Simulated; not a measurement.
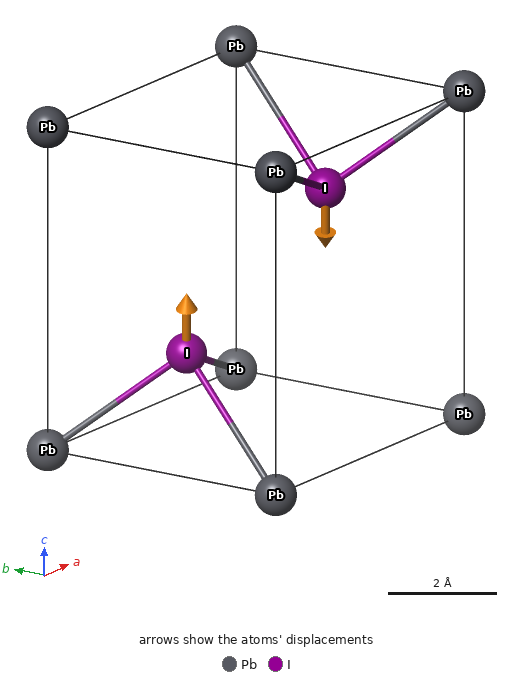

Phonons of crystalline PbI2, space group P-3m1 (No. 164), at the zone centre. The optical levels lie at 62 (×2), 76 (×2), 90, 113 cm⁻¹. One mode is drawn. The orange arrows are the displacements of the atoms (eigenvector over the root of the mass), of arbitrary overall length and sign. Style: ball-and-stick. Shown: the cell of the calculation, from a free direction.

Level of theory: DFT PBEsol, scalar-relativistic, plane waves, PAW. (plane-wave cutoff 420 eV; k-point mesh 9 × 9 × 4; occupations gaussian; smearing width 0.05 eV; no spin polarisation)

Frequencies are those without the non-analytic (LO–TO) term.

To which level does it belong?

Answer. The level at 90 cm⁻¹. This is the A₁g mode, optical level 3 of 4, counted from below, Raman-active by symmetry. The Pb atoms stay at rest; all motion is along c; atoms of one kind move against one another, with no net shift of their sublattice.

Run time: the PBEsol phonon run behind this took 47 s of wall time on 2 threads of Arm Neoverse V2, with a peak memory of 0.65 GiB. The host was shared with other jobs. The program was a development build.
